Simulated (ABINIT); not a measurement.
# Geometry relaxation of TaRu (part 3 of 3)

TaRu (Cmmm, 2 atoms in the cell); Kohn-Sham DFT of a periodic cell, PBEsol, JTH PAW PBE v2.0 (ABINIT 10.8.3); cutoff 517.02 eV, 10×10×7 k-mesh, fermi-dirac of 0.05 eV. The structure derives from a Materials Project entry. The run did not end well.

Geometry of the input (Å; fractional positions):
```
1.6541  -2.3416  0.0000
1.6541  2.3416  0.0000
0.0000  0.0000  4.1624
Ta 0.5000  0.5000  0.5000
Ru 0.0000  0.0000  0.0000
```

Output, continued:
```
 ------------------------------------------------
 Atom  Sphere_radius  Integrated_density
    1        2.41973         10.70222203
    2        2.21047         13.73862903

---OUTPUT-----------------------------------------------------------------------

 Cartesian coordinates (xcart) [bohr]
  3.10584148131148E+00  0.00000000000000E+00  3.90184631730560E+00
  0.00000000000000E+00  0.00000000000000E+00  0.00000000000000E+00
 Reduced coordinates (xred)
  5.00000000000000E-01  5.00000000000000E-01  5.00000000000000E-01
  0.00000000000000E+00  0.00000000000000E+00  0.00000000000000E+00
 Cartesian forces (fcart) [Ha/bohr]; max,rms= 0.00000E+00 0.00000E+00 (free atoms)
 -0.00000000000000E+00 -0.00000000000000E+00 -0.00000000000000E+00
 -0.00000000000000E+00 -0.00000000000000E+00 -0.00000000000000E+00
 Gradient of E wrt nuclear positions in reduced coordinates (gred)
 -0.00000000000000E+00  0.00000000000000E+00  0.00000000000000E+00
 -0.00000000000000E+00  0.00000000000000E+00  0.00000000000000E+00
 Scale of Primitive Cell (acell) [bohr]
  5.32892760575454E+00  5.32892760575454E+00  7.80369263461120E+00
 Real space primitive translations (rprimd) [bohr]
  3.10584148131148E+00 -4.33026767305877E+00  0.00000000000000E+00
  3.10584148131148E+00  4.33026767305877E+00  0.00000000000000E+00
  0.00000000000000E+00  0.00000000000000E+00  7.80369263461120E+00
 Unitary Cell Volume (ucvol) [Bohr^3]=  2.09905674849688E+02
 Angles (23,13,12)= [degrees]
  9.00000000000000E+01  9.00000000000000E+01  1.08700786460809E+02
 Lengths [Bohr]
  5.32892760575454E+00  5.32892760575454E+00  7.80369263461120E+00
 Stress tensor in cartesian coordinates (strten) [Ha/bohr^3]
 -6.71302278792973E-06  0.00000000000000E+00  0.00000000000000E+00
  0.00000000000000E+00 -3.80396290591833E-07  0.00000000000000E+00
  0.00000000000000E+00  0.00000000000000E+00  5.32442302138281E-06
 Total energy (etotal) [Ha]= -1.54723151860152E+02

 Difference of energy with previous step (new-old):
           Absolute (Ha)=-8.84301E-06
           Relative     =-5.71537E-08

--- Iteration: ( 6/60) Internal Cycle: (1/1)
--------------------------------------------------------------------------------

---SELF-CONSISTENT-FIELD CONVERGENCE--------------------------------------------

--- !BeginCycle
iteration_state: {dtset: 1, itime: 6, icycle: 1, }
solver: {iscf: 17, nstep: 100, nline: 4, wfoptalg: 10, }
tolerances: {tolvrs: 1.00E-09, }
...

     iter   Etot(hartree)      deltaE(h)  residm     nres2
 ETOT  1  -154.72315888779    -1.547E+02 2.884E-03 3.333E-03
 ETOT  2  -154.72315679987     2.088E-06 2.689E-05 1.998E-03
 ETOT  3  -154.72315901085    -2.211E-06 4.943E-06 3.632E-03
 ETOT  4  -154.72315310231     5.909E-06 1.659E-06 1.499E-05
 ETOT  5  -154.72315322760    -1.253E-07 1.018E-06 1.706E-06
 ETOT  6  -154.72315322522     2.384E-09 5.517E-07 1.160E-07
 ETOT  7  -154.72315322532    -9.783E-11 1.222E-06 3.769E-09
 ETOT  8  -154.72315322533    -1.177E-11 4.736E-07 1.721E-09
 ETOT  9  -154.72315322533     2.728E-12 1.109E-06 9.226E-11

 At SCF step    9       nres2   =  9.23E-11 < tolvrs=  1.00E-09 =>converged.

 Cartesian components of stress tensor (hartree/bohr^3)
  sigma(1 1)= -4.87964112E-06  sigma(3 2)=  0.00000000E+00
  sigma(2 2)= -1.24210459E-06  sigma(3 1)=  0.00000000E+00
  sigma(3 3)=  8.11378833E-06  sigma(2 1)=  0.00000000E+00

--- !ResultsGS
iteration_state: {dtset: 1, itime: 6, icycle: 1, }
comment   : Summary of ground state results
lattice_vectors:
- [  3.1082312,  -4.3290923,   0.0000000, ]
- [  3.1082312,   4.3290923,   0.0000000, ]
- [  0.0000000,   0.0000000,   7.8010010, ]
lattice_lengths: [   5.32937,    5.32937,    7.80100, ]
lattice_angles: [ 90.000,  90.000, 108.644, ] # degrees, (23, 13, 12)
lattice_volume:   2.0993773E+02
convergence: {deltae:  2.728E-12, res2:  9.226E-11, residm:  1.109E-06, diffor: null, }
etotal    :  -1.54723153E+02
entropy   :   0.00000000E+00
fermie    :   2.61394756E-01
cartesian_stress_tensor: # hartree/bohr^3
- [ -4.87964112E-06,   0.00000000E+00,   0.00000000E+00, ]
- [  0.00000000E+00,  -1.24210459E-06,   0.00000000E+00, ]
- [  0.00000000E+00,   0.00000000E+00,   8.11378833E-06, ]
pressure_GPa:  -1.9536E-02
xred      :
- [  5.0000E-01,   5.0000E-01,   5.0000E-01, Ta]
- [  0.0000E+00,   0.0000E+00,   0.0000E+00, Ru]
cartesian_forces: # hartree/bohr
- [ -0.00000000E+00,  -0.00000000E+00,  -0.00000000E+00, ]
- [ -0.00000000E+00,  -0.00000000E+00,  -0.00000000E+00, ]
force_length_stats: {min:   0.00000000E+00, max:   0.00000000E+00, mean:   0.00000000E+00, }
...

 Integrated electronic density in atomic spheres:
 ------------------------------------------------
 Atom  Sphere_radius  Integrated_density
    1        2.41973         10.70101963
    2        2.21047         13.73749100

---OUTPUT-----------------------------------------------------------------------

 Cartesian coordinates (xcart) [bohr]
  3.10823117379488E+00  0.00000000000000E+00  3.90050052162366E+00
  0.00000000000000E+00  0.00000000000000E+00  0.00000000000000E+00
 Reduced coordinates (xred)
  5.00000000000000E-01  5.00000000000000E-01  5.00000000000000E-01
  0.00000000000000E+00  0.00000000000000E+00  0.00000000000000E+00
 Cartesian forces (fcart) [Ha/bohr]; max,rms= 0.00000E+00 0.00000E+00 (free atoms)
 -0.00000000000000E+00 -0.00000000000000E+00 -0.00000000000000E+00
 -0.00000000000000E+00 -0.00000000000000E+00 -0.00000000000000E+00
 Gradient of E wrt nuclear positions in reduced coordinates (gred)
 -0.00000000000000E+00  0.00000000000000E+00  0.00000000000000E+00
 -0.00000000000000E+00  0.00000000000000E+00  0.00000000000000E+00
 Scale of Primitive Cell (acell) [bohr]
  5.32936593393346E+00  5.32936593393346E+00  7.80100104324732E+00
 Real space primitive translations (rprimd) [bohr]
  3.10823117379488E+00 -4.32909230994445E+00  0.00000000000000E+00
  3.10823117379488E+00  4.32909230994445E+00  0.00000000000000E+00
  0.00000000000000E+00  0.00000000000000E+00  7.80100104324732E+00
 Unitary Cell Volume (ucvol) [Bohr^3]=  2.09937726598118E+02
 Angles (23,13,12)= [degrees]
  9.00000000000000E+01  9.00000000000000E+01  1.08644303328366E+02
 Lengths [Bohr]
  5.32936593393346E+00  5.32936593393346E+00  7.80100104324732E+00
 Stress tensor in cartesian coordinates (strten) [Ha/bohr^3]
 -4.87964111890726E-06  0.00000000000000E+00  0.00000000000000E+00
  0.00000000000000E+00 -1.24210458825325E-06  0.00000000000000E+00
  0.00000000000000E+00  0.00000000000000E+00  8.11378833114051E-06
 Total energy (etotal) [Ha]= -1.54723153225327E+02

 Difference of energy with previous step (new-old):
           Absolute (Ha)=-1.36518E-06
           Relative     =-8.82334E-09

--- Iteration: ( 7/60) Internal Cycle: (1/1)
--------------------------------------------------------------------------------

---SELF-CONSISTENT-FIELD CONVERGENCE--------------------------------------------

--- !BeginCycle
iteration_state: {dtset: 1, itime: 7, icycle: 1, }
solver: {iscf: 17, nstep: 100, nline: 4, wfoptalg: 10, }
tolerances: {tolvrs: 1.00E-09, }
...

     iter   Etot(hartree)      deltaE(h)  residm     nres2
 ETOT  1  -154.74426388143    -1.547E+02 1.626E+02 1.214E+01
 ETOT  2  -154.73111394917     1.315E-02 6.449E+00 3.943E+00
 ETOT  3  -154.74303367520    -1.192E-02 5.266E-01 1.191E+01
 ETOT  4  -154.72278005335     2.025E-02 8.478E-02 5.413E-02
 ETOT  5  -154.72342759980    -6.475E-04 1.649E-02 1.191E-02
 ETOT  6  -154.72340911451     1.849E-05 2.566E-03 7.256E-04
 ETOT  7  -154.72340965480    -5.403E-07 2.323E-03 2.690E-05
 ETOT  8  -154.72340970015    -4.535E-08 1.139E-03 9.629E-06
 ETOT  9  -154.72340968837     1.178E-08 3.073E-03 1.258E-06
 ETOT 10  -154.72340968762     7.514E-10 8.566E-04 3.760E-08
 ETOT 11  -154.72340968769    -7.162E-11 1.818E-03 2.947E-09
 ETOT 12  -154.72340968769    -5.400E-13 3.558E-04 7.604E-10

 At SCF step   12       nres2   =  7.60E-10 < tolvrs=  1.00E-09 =>converged.

 Cartesian components of stress tensor (hartree/bohr^3)
  sigma(1 1)=  2.70799630E-05  sigma(3 2)=  0.00000000E+00
  sigma(2 2)= -3.62828258E-05  sigma(3 1)=  0.00000000E+00
  sigma(3 3)=  1.59174567E-04  sigma(2 1)=  0.00000000E+00

--- !ResultsGS
iteration_state: {dtset: 1, itime: 7, icycle: 1, }
comment   : Summary of ground state results
lattice_vectors:
- [  3.2555466,  -4.2624282,   0.0000000, ]
- [  3.2555466,   4.2624282,   0.0000000, ]
- [  0.0000000,   0.0000000,   7.6156332, ]
lattice_lengths: [   5.36348,    5.36348,    7.61563, ]
lattice_angles: [ 90.000,  90.000, 105.256, ] # degrees, (23, 13, 12)
lattice_volume:   2.1135718E+02
convergence: {deltae: -5.400E-13, res2:  7.604E-10, residm:  3.558E-04, diffor: null, }
etotal    :  -1.54723410E+02
entropy   :   0.00000000E+00
fermie    :   2.56041991E-01
cartesian_stress_tensor: # hartree/bohr^3
- [  2.70799630E-05,   0.00000000E+00,   0.00000000E+00, ]
- [  0.00000000E+00,  -3.62828258E-05,   0.00000000E+00, ]
- [  0.00000000E+00,   0.00000000E+00,   1.59174567E-04, ]
pressure_GPa:  -1.4708E+00
xred      :
- [  5.0000E-01,   5.0000E-01,   5.0000E-01, Ta]
- [  0.0000E+00,   0.0000E+00,   0.0000E+00, Ru]
cartesian_forces: # hartree/bohr
- [ -0.00000000E+00,  -0.00000000E+00,  -0.00000000E+00, ]
- [ -0.00000000E+00,  -0.00000000E+00,  -0.00000000E+00, ]
force_length_stats: {min:   0.00000000E+00, max:   0.00000000E+00, mean:   0.00000000E+00, }
...

 Integrated electronic density in atomic spheres:
 ------------------------------------------------
 Atom  Sphere_radius  Integrated_density
    1        2.41973         10.66907159
    2        2.21047         13.74714615

---OUTPUT-----------------------------------------------------------------------

 Cartesian coordinates (xcart) [bohr]
  3.25554660100455E+00  4.44089209850063E-16  3.80781658304356E+00
  0.00000000000000E+00  0.00000000000000E+00  0.00000000000000E+00
 Reduced coordinates (xred)
  5.00000000000000E-01  5.00000000000000E-01  5.00000000000000E-01
  0.00000000000000E+00  0.00000000000000E+00  0.00000000000000E+00
 Cartesian forces (fcart) [Ha/bohr]; max,rms= 0.00000E+00 0.00000E+00 (free atoms)
 -0.00000000000000E+00 -0.00000000000000E+00 -0.00000000000000E+00
 -0.00000000000000E+00 -0.00000000000000E+00 -0.00000000000000E+00
 Gradient of E wrt nuclear positions in reduced coordinates (gred)
 -0.00000000000000E+00  0.00000000000000E+00  0.00000000000000E+00
 -0.00000000000000E+00  0.00000000000000E+00  0.00000000000000E+00
 Scale of Primitive Cell (acell) [bohr]
  5.36347629710633E+00  5.36347629710634E+00  7.61563316608712E+00
 Real space primitive translations (rprimd) [bohr]
  3.25554660100455E+00 -4.26242821855209E+00  0.00000000000000E+00
  3.25554660100455E+00  4.26242821855209E+00  0.00000000000000E+00
  0.00000000000000E+00  0.00000000000000E+00  7.61563316608712E+00
 Unitary Cell Volume (ucvol) [Bohr^3]=  2.11357180535842E+02
 Angles (23,13,12)= [degrees]
  9.00000000000000E+01  9.00000000000000E+01  1.05256448923943E+02
 Lengths [Bohr]
  5.36347629710633E+00  5.36347629710634E+00  7.61563316608712E+00
 Stress tensor in cartesian coordinates (strten) [Ha/bohr^3]
  2.70799629976809E-05  0.00000000000000E+00  0.00000000000000E+00
  0.00000000000000E+00 -3.62828257585296E-05  0.00000000000000E+00
  0.00000000000000E+00  0.00000000000000E+00  1.59174567371731E-04
 Total energy (etotal) [Ha]= -1.54723409687688E+02

 Difference of energy with previous step (new-old):
           Absolute (Ha)=-2.56462E-04
           Relative     =-1.65756E-06

--- !Ionmov22Error
message: |
    Lbfgs routine failed. Returned value: 0
    Restart your calculation from last step or try a different ionmov
...
```

Trajectory as extended XYZ (Å, eV, eV/Å), 7 frames, from step=0 to step=6:
```
2
Lattice="1.6541 -2.3416 0.0000 1.6541 2.3416 0.0000 0.0000 0.0000 4.1624" Properties=species:S:1:pos:R:3:forces:R:3 step=0 energy=-4210.19844
Ta    1.6541    0.0000    2.0812    0.0000   0.0000   0.0000
Ru    0.0000    0.0000    0.0000    0.0000   0.0000   0.0000
2
Lattice="1.6417 -2.3182 0.0000 1.6417 2.3182 0.0000 0.0000 0.0000 4.1289" Properties=species:S:1:pos:R:3:forces:R:3 step=1 energy=-4210.22675
Ta    1.6417    0.0000    2.0644    0.0000   0.0000   0.0000
Ru    0.0000    0.0000    0.0000    0.0000   0.0000   0.0000
2
Lattice="1.6388 -2.3020 0.0000 1.6388 2.3020 0.0000 0.0000 0.0000 4.1218" Properties=species:S:1:pos:R:3:forces:R:3 step=2 energy=-4210.23054
Ta    1.6388    0.0000    2.0609    0.0000   0.0000   0.0000
Ru    0.0000    0.0000    0.0000    0.0000   0.0000   0.0000
2
Lattice="1.6405 -2.2957 0.0000 1.6405 2.2957 0.0000 0.0000 0.0000 4.1262" Properties=species:S:1:pos:R:3:forces:R:3 step=3 energy=-4210.23121
Ta    1.6405    0.0000    2.0631    0.0000   0.0000   0.0000
Ru    0.0000    0.0000    0.0000    0.0000   0.0000   0.0000
2
Lattice="1.6435 -2.2915 0.0000 1.6435 2.2915 0.0000 0.0000 0.0000 4.1295" Properties=species:S:1:pos:R:3:forces:R:3 step=4 energy=-4210.23145
Ta    1.6435    0.0000    2.0648    0.0000   0.0000   0.0000
Ru    0.0000    0.0000    0.0000    0.0000   0.0000   0.0000
2
Lattice="1.6448 -2.2909 0.0000 1.6448 2.2909 0.0000 0.0000 0.0000 4.1281" Properties=species:S:1:pos:R:3:forces:R:3 step=5 energy=-4210.23148
Ta    1.6448    0.0000    2.0641    0.0000   0.0000   0.0000
Ru    0.0000    0.0000    0.0000    0.0000   0.0000   0.0000
2
Lattice="1.7228 -2.2556 0.0000 1.7228 2.2556 0.0000 0.0000 0.0000 4.0300" Properties=species:S:1:pos:R:3:forces:R:3 step=6 energy=-4210.23846
Ta    1.7228    0.0000    2.0150    0.0000   0.0000   0.0000
Ru    0.0000    0.0000    0.0000    0.0000   0.0000   0.0000
```

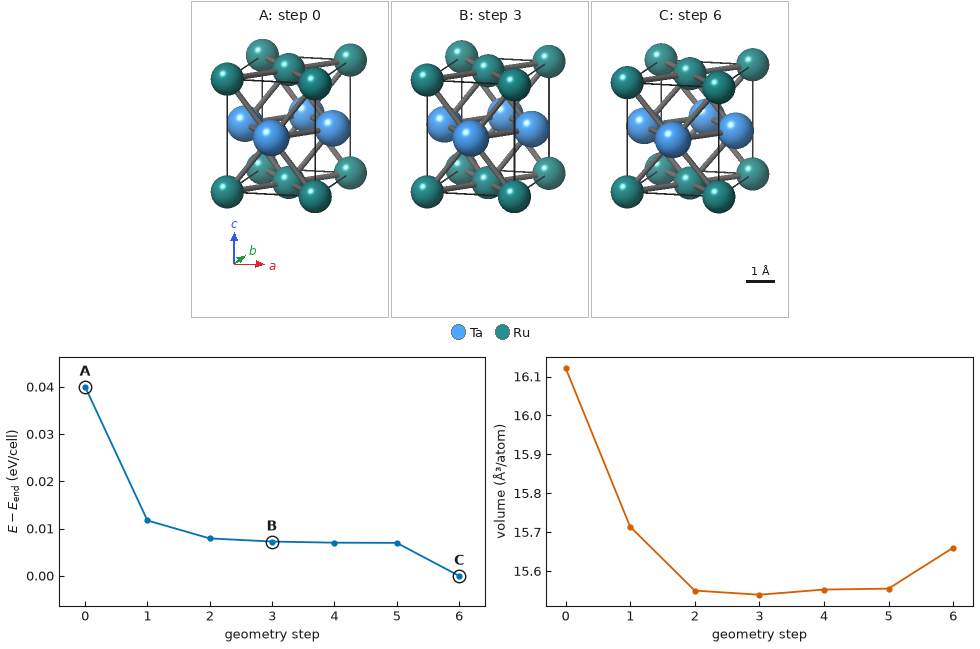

**Figure 1.** Frames of the relaxation (ball-and-stick view of the cell 2 times as large as that of the calculation, set on its symmetry axes, seen slightly off an axis) above the curves, on which the letters mark them (steps are counted from 0).

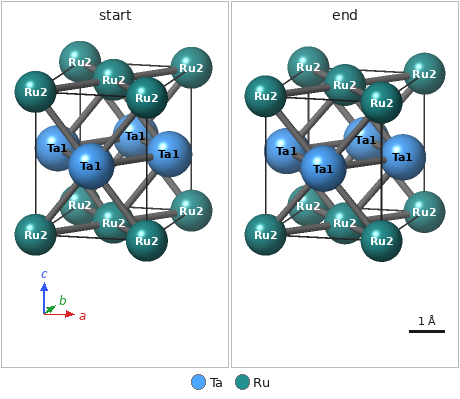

**Figure 2.** Before (left) and after (right) the relaxation, at one scale (ball-and-stick view of the cell 2 times as large as that of the calculation, set on its symmetry axes, seen slightly off an axis). The run failed before the relaxation converged. No atom moves by more than 0.005 Å relative to the cell. Cell: a 3.308 → 3.446 Å (+4.1 %), b 4.683 → 4.511 Å (−3.7 %), c 4.162 → 4.030 Å (−3.2 %). Volume −2.9 %. Distances before and after: Ta1–Ta1 2.867 → 2.838 Å, Ru2–Ru2 2.867 → 2.838 Å, Ta1–Ru2 2.658 → 2.651 Å. The space group stays Cmmm (No. 65). The energy falls by 40.0 meV per cell of the calculation in 6 geometry steps. All forces vanish by symmetry, so only the cell relaxes. (Atoms are counted from 1 in the order of the input.)

What the run reported:

- outcome: ended with an error
- space group (tolerance 0.01 Å): Cmmm (65)
- electrons treated: 29
- free energy: −4210.2385 eV
- Fermi energy: 6.967 eV
- gap on the k-point mesh: none (metallic)
- pressure: −1.47 GPa
- final volume: 31.32 Å³
- largest force (length of the vector) at the end: under 0.001 eV/Å
- final cell: a = 2.838 Å, b = 2.838 Å, c = 4.030 Å, α = 90.00°, β = 90.00°, γ = 105.26°
- wall time: 9.4 min
- peak memory: 0.18 GiB

Diagnosis:

The run ended with an error.

Hardware: one thread of Arm Neoverse V1. The host was shared with other jobs.
